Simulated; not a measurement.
**Run report: Cu, geometry relaxation (part 2 of 3)**

Continued. System: Cu (slab, 16 atoms in the cell). Method: DFT PBE+D3(BJ), scalar-relativistic, plane waves, PAW, no spin polarisation; cutoff 420 eV, 6×6×1 k-mesh, Gaussian smearing of 0.1 eV. The structure derives from an entry of the Crystallography Open Database. The input holds or restrains some coordinates. It belongs to a series of runs on one base structure; here: clean slab, lower half held.

Geometry of the input (Å; fractional positions):
```
5.0394  0.0000  0.0000
-2.5197  4.3642  0.0000
0.0000  0.0000  23.1719
Cu 0.3333  0.1667  0.3668
Cu 0.3333  0.6667  0.3668
Cu 0.8333  0.1667  0.3668
Cu 0.8333  0.6667  0.3668
Cu 0.6667  0.3333  0.4556
Cu 0.6667  0.8333  0.4556
Cu 0.1667  0.3333  0.4556
Cu 0.1667  0.8333  0.4556
Cu -0.0000  0.5000  0.5444
Cu 0.0000  0.0000  0.5444
Cu 0.5000  0.5000  0.5444
Cu 0.5000  0.0000  0.5444
Cu 0.3333  0.6667  0.6332
Cu 0.3333  0.1667  0.6332
Cu 0.8333  0.6667  0.6332
Cu 0.8333  0.1667  0.6332
```

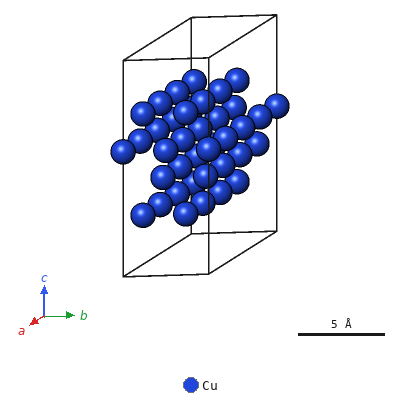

Figure 1. The geometry at step 2 of the log (spheres-only view of the 2 × 1 repeat of the cell, with the vacuum cut short, seen slightly off an axis).

### Output, continued
```
  k-point 0: bands = ["-109.4056", "-109.3963", "-109.3917", "-109.3917", "-109.3917", "-109.3878", "-109.3878", "-109.3878", "-109.1447", "-109.1415", "-109.1335", "-109.1335", "-109.1335", "-109.1303", "-109.1303", "-109.1303", "-66.8229", "-66.8229", "-66.8229", "-66.8218", "-66.8179", "-66.8179", "-66.8179", "-66.7765", "-66.7765", "-66.7765", "-66.7597", "-66.7597", "-66.7597", "-66.7560", "-66.7475", "-66.7475", "-66.7475", "-66.7317", "-66.7317", "-66.7317", "-66.7203", "-66.7203", "-66.7100", "-66.7100",
      "-66.5962", "-66.5962", "-66.5962", "-66.5935", "-66.5935", "-66.5935", "-66.5254", "-66.5254", "-66.5254", "-66.5226", "-66.5226", "-66.5226", "-66.5012", "-66.5012", "-66.4984", "-66.4984", "-66.4515", "-66.4475", "-66.4417", "-66.4417", "-66.4417", "-66.4377", "-66.4377", "-66.4377", "-6.0108", "-4.6727", "-2.9742", "-2.1167", "-1.8180", "-1.8180", "-1.8180", "-1.6983", "-1.6983", "-1.6983", "-1.2678", "-1.2678", "-1.2678", "-1.1977", "-1.1977", "-1.1977",
      "-1.1344", "-1.1344", "-1.1344", "-0.7376", "-0.7376", "-0.7376", "-0.1253", "-0.1253", "-0.1253", "0.0588", "0.0663", "0.0663", "0.0663", "0.0988", "0.1776", "0.1776", "0.2307", "0.2307", "0.2820", "0.2820", "0.2820", "0.3988", "0.4450", "0.4450", "0.4497", "0.4497", "0.4497", "0.4946", "0.4946", "0.7963", "0.7963", "0.7963", "0.7989", "0.7989", "0.7989", "1.0490", "1.0490", "1.2012", "1.2012", "1.3302",
      "1.3302", "1.3302", "1.3914", "1.3914", "1.3914", "1.5046", "1.5046", "1.5996", "1.5996", "1.5996", "1.6102", "1.6102", "1.6102", "1.6535", "1.6535", "1.6661", "1.6661", "1.6661", "1.7386", "1.7386", "1.7386", "1.8943", "1.8943", "1.8943", "1.9018", "1.9018", "1.9018", "1.9601", "2.9148", "2.9682", "2.9682", "2.9682", "4.0347", "4.0347", "4.0347", "4.6238", "4.6238", "4.6238", "4.7962", "4.7962",
      "4.7962", "7.5255", "7.7120", "7.7653", "7.7653", "7.7653", "8.6053", "8.6053", "8.6053", "8.7188", "9.0970", "9.5531", "9.5531", "9.5531", "10.7957", "10.7957", "10.7957", "10.8067", "10.9956", "12.3978", "12.3978", "12.3978", "13.0220"]
  k-point 1: bands = ["-109.4047", "-109.3957", "-109.3927", "-109.3917", "-109.3917", "-109.3882", "-109.3878", "-109.3878", "-109.1439", "-109.1408", "-109.1343", "-109.1335", "-109.1335", "-109.1311", "-109.1303", "-109.1303", "-66.8201", "-66.8195", "-66.8195", "-66.8169", "-66.8149", "-66.8149", "-66.8133", "-66.7779", "-66.7763", "-66.7763", "-66.7611", "-66.7611", "-66.7576", "-66.7569", "-66.7492", "-66.7492", "-66.7457", "-66.7353", "-66.7353", "-66.7303", "-66.7260", "-66.7222", "-66.7164", "-66.7114",
      "-66.5927", "-66.5927", "-66.5900", "-66.5900", "-66.5899", "-66.5872", "-66.5289", "-66.5289", "-66.5262", "-66.5262", "-66.5238", "-66.5210", "-66.5076", "-66.5049", "-66.5028", "-66.5001", "-66.4508", "-66.4468", "-66.4424", "-66.4417", "-66.4417", "-66.4384", "-66.4377", "-66.4377", "-5.7820", "-4.4539", "-2.7727", "-2.0463", "-1.9550", "-1.7618", "-1.7618", "-1.7529", "-1.6234", "-1.6234", "-1.3385", "-1.2056", "-1.2056", "-1.1802", "-1.1515", "-1.1515",
      "-0.9986", "-0.9986", "-0.9984", "-0.6833", "-0.6833", "-0.6765", "-0.1717", "-0.1717", "-0.1213", "-0.0302", "-0.0029", "0.1037", "0.1100", "0.1100", "0.1153", "0.2353", "0.2353", "0.2605", "0.2695", "0.2922", "0.3096", "0.3159", "0.3230", "0.3737", "0.3737", "0.3852", "0.4977", "0.5157", "0.5702", "0.5702", "0.5717", "0.6990", "0.8088", "0.8732", "0.8732", "1.0010", "1.0111", "1.1635", "1.2073", "1.2129",
      "1.2129", "1.2565", "1.2683", "1.2755", "1.2755", "1.3156", "1.3774", "1.3774", "1.4647", "1.5015", "1.5192", "1.5292", "1.5292", "1.5595", "1.5801", "1.5961", "1.5961", "1.6284", "1.6284", "1.6567", "1.6834", "1.7265", "1.7265", "1.7942", "1.7972", "1.7972", "1.8143", "1.9701", "2.4283", "2.6060", "3.0753", "3.0753", "3.5027", "3.7821", "3.7821", "4.0060", "4.8279", "4.8279", "5.7463", "5.7463",
      "6.0617", "7.7105", "7.9328", "7.9553", "7.9553", "8.2350", "8.8998", "8.8998", "8.9370", "9.0318", "9.2798", "9.6273", "9.6273", "9.7921", "11.0098", "11.0740", "11.2033", "11.2272", "11.2272", "12.1732", "12.1732", "12.5603", "13.1045"]
  k-point 2: bands = ["-109.4023", "-109.3954", "-109.3940", "-109.3917", "-109.3917", "-109.3897", "-109.3877", "-109.3877", "-109.1419", "-109.1387", "-109.1363", "-109.1335", "-109.1335", "-109.1331", "-109.1303", "-109.1303", "-66.8154", "-66.8115", "-66.8115", "-66.8078", "-66.8074", "-66.8074", "-66.7990", "-66.7775", "-66.7775", "-66.7744", "-66.7638", "-66.7638", "-66.7618", "-66.7535", "-66.7522", "-66.7522", "-66.7438", "-66.7438", "-66.7408", "-66.7394", "-66.7336", "-66.7272", "-66.7262", "-66.7153",
      "-66.5843", "-66.5843", "-66.5816", "-66.5816", "-66.5727", "-66.5699", "-66.5375", "-66.5375", "-66.5347", "-66.5347", "-66.5252", "-66.5224", "-66.5194", "-66.5166", "-66.5073", "-66.5045", "-66.4489", "-66.4450", "-66.4441", "-66.4417", "-66.4417", "-66.4401", "-66.4377", "-66.4377", "-5.1148", "-3.8279", "-2.8998", "-2.2257", "-2.1058", "-1.6248", "-1.6248", "-1.5319", "-1.4211", "-1.4211", "-1.3823", "-1.0843", "-1.0843", "-1.0499", "-0.9750", "-0.9750",
      "-0.8157", "-0.7125", "-0.7125", "-0.5296", "-0.5296", "-0.5101", "-0.3102", "-0.3082", "-0.3082", "-0.1635", "-0.1370", "-0.0867", "-0.0143", "-0.0143", "0.0297", "0.0969", "0.0969", "0.2137", "0.2454", "0.2621", "0.2806", "0.3210", "0.3210", "0.3821", "0.4239", "0.4505", "0.4505", "0.4828", "0.4898", "0.5129", "0.6767", "0.6767", "0.6892", "0.7621", "0.7621", "0.7750", "0.7821", "0.7950", "0.8292", "0.8945",
      "0.8945", "0.9130", "0.9700", "0.9991", "1.1271", "1.1747", "1.1875", "1.1875", "1.2111", "1.2767", "1.2767", "1.3004", "1.3405", "1.3405", "1.3578", "1.4559", "1.4708", "1.4925", "1.5191", "1.5508", "1.5637", "1.5637", "1.6646", "1.6808", "1.6808", "1.6962", "1.7339", "1.7692", "1.7692", "2.8706", "3.1508", "3.1508", "3.1949", "3.7666", "3.7666", "4.6745", "5.1551", "5.1551", "5.2751", "7.0629",
      "7.0629", "7.8133", "8.2627", "8.5948", "8.6154", "8.6154", "9.5237", "9.5237", "9.5912", "9.8423", "10.1879", "10.4289", "10.4289", "10.8616", "11.3019", "11.6074", "11.6074", "11.6263", "11.8260", "11.9775", "12.2050", "12.5993", "12.6774"]
  k-point 6: bands = ["-109.3972", "-109.3972", "-109.3972", "-109.3907", "-109.3907", "-109.3907", "-109.3896", "-109.3870", "-109.1377", "-109.1377", "-109.1377", "-109.1345", "-109.1345", "-109.1345", "-109.1321", "-109.1289", "-66.8071", "-66.8071", "-66.8071", "-66.7982", "-66.7981", "-66.7937", "-66.7826", "-66.7826", "-66.7826", "-66.7743", "-66.7668", "-66.7668", "-66.7668", "-66.7601", "-66.7589", "-66.7501", "-66.7501", "-66.7501", "-66.7387", "-66.7387", "-66.7387", "-66.7292", "-66.7292", "-66.7292",
      "-66.5689", "-66.5679", "-66.5661", "-66.5652", "-66.5564", "-66.5564", "-66.5564", "-66.5537", "-66.5537", "-66.5537", "-66.5208", "-66.5208", "-66.5208", "-66.5181", "-66.5181", "-66.5181", "-66.4453", "-66.4453", "-66.4453", "-66.4413", "-66.4413", "-66.4413", "-66.4404", "-66.4364", "-3.5012", "-3.5012", "-3.5012", "-2.4369", "-2.4369", "-2.4369", "-1.3102", "-1.3102", "-1.3102", "-0.8723", "-0.8679", "-0.8528", "-0.8069", "-0.8069", "-0.8069", "-0.7291",
      "-0.7180", "-0.5836", "-0.5589", "-0.5589", "-0.5589", "-0.4405", "-0.4112", "-0.4112", "-0.4112", "-0.3309", "-0.3309", "-0.3309", "-0.0470", "-0.0470", "-0.0470", "-0.0238", "-0.0212", "0.0339", "0.0339", "0.0339", "0.0571", "0.0571", "0.0571", "0.2224", "0.2224", "0.2224", "0.3745", "0.3770", "0.4322", "0.4354", "0.5258", "0.5258", "0.5258", "0.5936", "0.5936", "0.5936", "0.8038", "0.8038", "0.8038", "0.8769",
      "0.8769", "0.8769", "0.8993", "1.0573", "1.0573", "1.0573", "1.0679", "1.0702", "1.2818", "1.2818", "1.2818", "1.3776", "1.3776", "1.3776", "1.4495", "1.4521", "1.4521", "1.4521", "1.5622", "1.5623", "1.5643", "1.5643", "1.5643", "1.5718", "1.5826", "1.5826", "1.5826", "1.6187", "1.6187", "1.6187", "2.5965", "2.5965", "2.5965", "4.7089", "4.7089", "4.7089", "6.7758", "6.9227", "6.9227", "6.9227",
      "7.0368", "7.0399", "7.8421", "7.8456", "8.6618", "9.7233", "9.7281", "9.7480", "9.7480", "9.7480", "10.3544", "10.3544", "10.3544", "11.0130", "11.3295", "11.3295", "11.3295", "11.4174", "11.4174", "11.4174", "11.8060", "13.2219", "13.2285"]
--- Relaxed structure (3 steps of the walk, 3 accepted, 0 SCFs on fresh bases) ---
  F+E_penalty+E_count = -106006.16483495 eV   max|allowed force component| = 4.989e-4 eV/Å
  atoms:
    - { symbol: Cu, position: [0.33333333333333337, 0.16666666666666663, 0.36682296620000004] }
    - { symbol: Cu, position: [0.33333333333333337, 0.6666666666666665, 0.36682296620000004] }
    - { symbol: Cu, position: [0.8333333333333334, 0.16666666666666666, 0.36682296620000004] }
    - { symbol: Cu, position: [0.8333333333333334, 0.6666666666666666, 0.36682296620000004] }
    - { symbol: Cu, position: [0.6666666666666665, 0.3333333333333333, 0.45560765540000003] }
    - { symbol: Cu, position: [0.6666666666666665, 0.8333333333333333, 0.45560765540000003] }
    - { symbol: Cu, position: [0.16666666666666663, 0.3333333333333333, 0.45560765540000003] }
    - { symbol: Cu, position: [0.16666666666666663, 0.8333333333333333, 0.45560765540000003] }
    - { symbol: Cu, position: [0.0, 0.49999999999999994, 0.5438695224586992] }
    - { symbol: Cu, position: [5.665918020986605e-18, 1.0459706012299737e-17, 0.5438695224586992] }
    - { symbol: Cu, position: [0.5, 0.5, 0.5438695224586992] }
    - { symbol: Cu, position: [0.49999999999999994, 1.0459706012881458e-17, 0.5438695224586992] }
    - { symbol: Cu, position: [0.33333333333333337, 0.6666666666666665, 0.6328934585695357] }
    - { symbol: Cu, position: [0.33333333333333337, 0.16666666666666663, 0.6328934585695357] }
    - { symbol: Cu, position: [0.8333333333333334, 0.6666666666666666, 0.6328934585695357] }
    - { symbol: Cu, position: [0.8333333333333334, 0.16666666666666666, 0.6328934585695357] }
```

### Trajectory as extended XYZ (Å, eV, eV/Å), 3 frames, from step=1 to step=3
```
16
Lattice="5.0394 0.0000 0.0000 -2.5197 4.3642 0.0000 0.0000 0.0000 23.1719" Properties=species:S:1:pos:R:3:forces:R:3 step=1 energy=-106006.16319
Cu    1.2598    0.7274    8.5000    0.0000   0.0000  -0.0237
Cu    0.0000    2.9095    8.5000    0.0000   0.0000  -0.0237
Cu    3.7795    0.7274    8.5000    0.0000   0.0000  -0.0237
Cu    2.5197    2.9095    8.5000    0.0000   0.0000  -0.0237
Cu    2.5197    1.4547   10.5573    0.0000   0.0000   0.0804
Cu    1.2598    3.6369   10.5573    0.0000   0.0000   0.0804
Cu    0.0000    1.4547   10.5573    0.0000   0.0000   0.0804
Cu   -1.2598    3.6369   10.5573    0.0000   0.0000   0.0804
Cu   -1.2598    2.1821   12.6146    0.0000   0.0000  -0.0804
Cu    0.0000    0.0000   12.6146    0.0000   0.0000  -0.0804
Cu    1.2598    2.1821   12.6146    0.0000   0.0000  -0.0804
Cu    2.5197    0.0000   12.6146    0.0000   0.0000  -0.0804
Cu    0.0000    2.9095   14.6719    0.0000   0.0000   0.0237
Cu    1.2598    0.7274   14.6719    0.0000   0.0000   0.0237
Cu    2.5197    2.9095   14.6719    0.0000   0.0000   0.0237
Cu    3.7795    0.7274   14.6719    0.0000   0.0000   0.0237
16
Lattice="5.0394 0.0000 0.0000 -2.5197 4.3642 0.0000 0.0000 0.0000 23.1719" Properties=species:S:1:pos:R:3:forces:R:3 step=2 energy=-106006.16426
Cu    1.2598    0.7274    8.5000    0.0000   0.0000  -0.0237
Cu    0.0000    2.9095    8.5000    0.0000   0.0000  -0.0237
Cu    3.7795    0.7274    8.5000    0.0000   0.0000  -0.0237
Cu    2.5197    2.9095    8.5000    0.0000   0.0000  -0.0237
Cu    2.5197    1.4547   10.5573    0.0000   0.0000   0.0574
Cu    1.2598    3.6369   10.5573    0.0000   0.0000   0.0574
Cu    0.0000    1.4547   10.5573    0.0000   0.0000   0.0574
Cu   -1.2598    3.6369   10.5573    0.0000   0.0000   0.0574
Cu   -1.2598    2.1821   12.6097    0.0000   0.0000  -0.0483
Cu    0.0000    0.0000   12.6097    0.0000   0.0000  -0.0483
Cu    1.2598    2.1821   12.6097    0.0000   0.0000  -0.0483
Cu    2.5197    0.0000   12.6097    0.0000   0.0000  -0.0483
Cu    0.0000    2.9095   14.6691    0.0000   0.0000   0.0146
Cu    1.2598    0.7274   14.6691    0.0000   0.0000   0.0146
Cu    2.5197    2.9095   14.6691    0.0000   0.0000   0.0146
Cu    3.7795    0.7274   14.6691    0.0000   0.0000   0.0146
16
Lattice="5.0394 0.0000 0.0000 -2.5197 4.3642 0.0000 0.0000 0.0000 23.1719" Properties=species:S:1:pos:R:3:forces:R:3 step=3 energy=-106006.16484
Cu    1.2598    0.7274    8.5000    0.0000   0.0000  -0.0241
Cu    0.0000    2.9095    8.5000    0.0000   0.0000  -0.0241
Cu    3.7795    0.7274    8.5000    0.0000   0.0000  -0.0241
Cu    2.5197    2.9095    8.5000    0.0000   0.0000  -0.0241
Cu    2.5197    1.4547   10.5573    0.0000   0.0000   0.0234
Cu    1.2598    3.6369   10.5573    0.0000   0.0000   0.0234
Cu    0.0000    1.4547   10.5573    0.0000   0.0000   0.0234
Cu   -1.2598    3.6369   10.5573    0.0000   0.0000   0.0234
Cu   -1.2598    2.1821   12.6025    0.0000   0.0000   0.0003
Cu    0.0000    0.0000   12.6025    0.0000   0.0000   0.0003
Cu    1.2598    2.1821   12.6025    0.0000   0.0000   0.0003
Cu    2.5197    0.0000   12.6025    0.0000   0.0000   0.0003
Cu    0.0000    2.9095   14.6654    0.0000   0.0000   0.0005
Cu    1.2598    0.7274   14.6654    0.0000   0.0000   0.0005
Cu    2.5197    2.9095   14.6654    0.0000   0.0000   0.0005
Cu    3.7795    0.7274   14.6654    0.0000   0.0000   0.0005
```

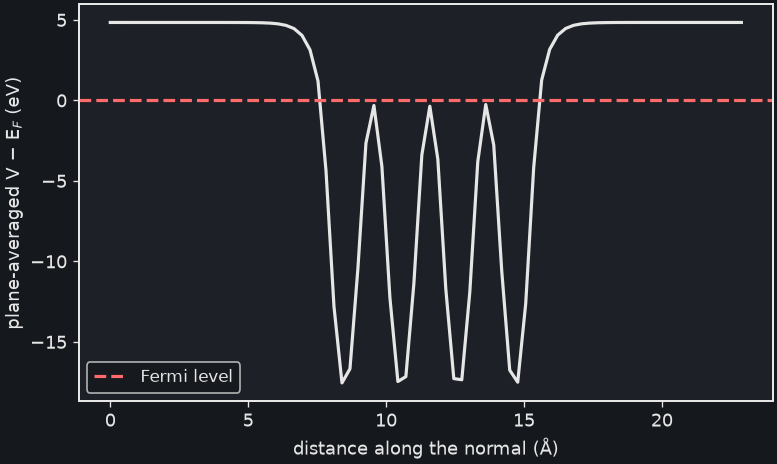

Figure 2. Plane average of the electrostatic potential energy of an electron across the cell, from the Fermi level. The vacuum level lies 4.84 eV above the Fermi level.

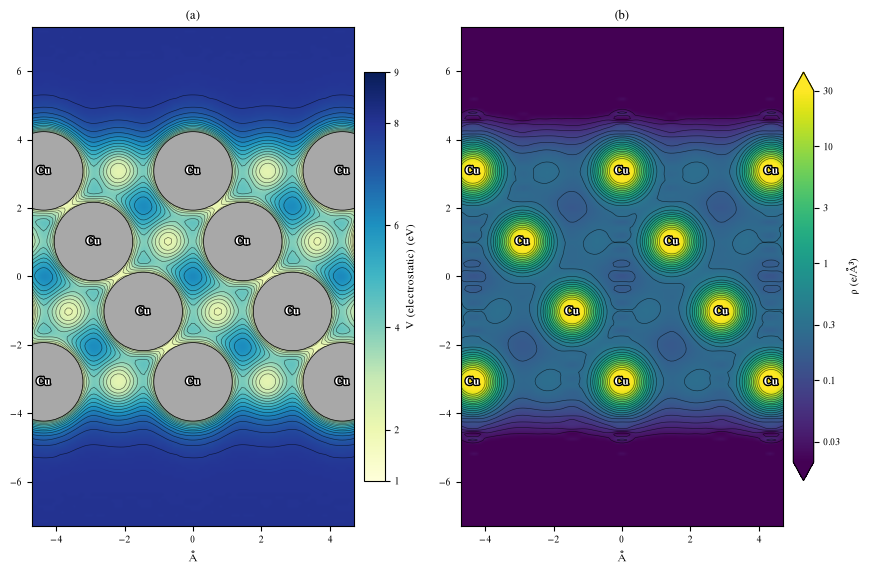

Figure 3. (a) electrostatic potential (local pseudopotential plus Hartree) felt by an electron; (b) valence electron density on the (110) plane of the calculation cell, a cut from vacuum to vacuum. Grey discs, where drawn, cover atomic cores. Cu–Cu (2.52 Å): ρ at the midpoint is about 0.29 e/Å³. The density dies away to nearly zero in the vacuum. In a PAW calculation such maps are meaningful between the atoms, not at the nuclei.

A run of the PBE+D3(BJ) relaxation behind this (16 atoms in its input) took 54 s of wall time on 4 threads of Intel Xeon Platinum 8488C (Sapphire Rapids), with a peak memory of 2.1 GiB. Command: `dft run input.yaml --threads 4 --pin off --max-ram 10240MiB --backend cpu --events-out ev --progress --plain --runs-dir out`. The host was shared, and the program was a development build.
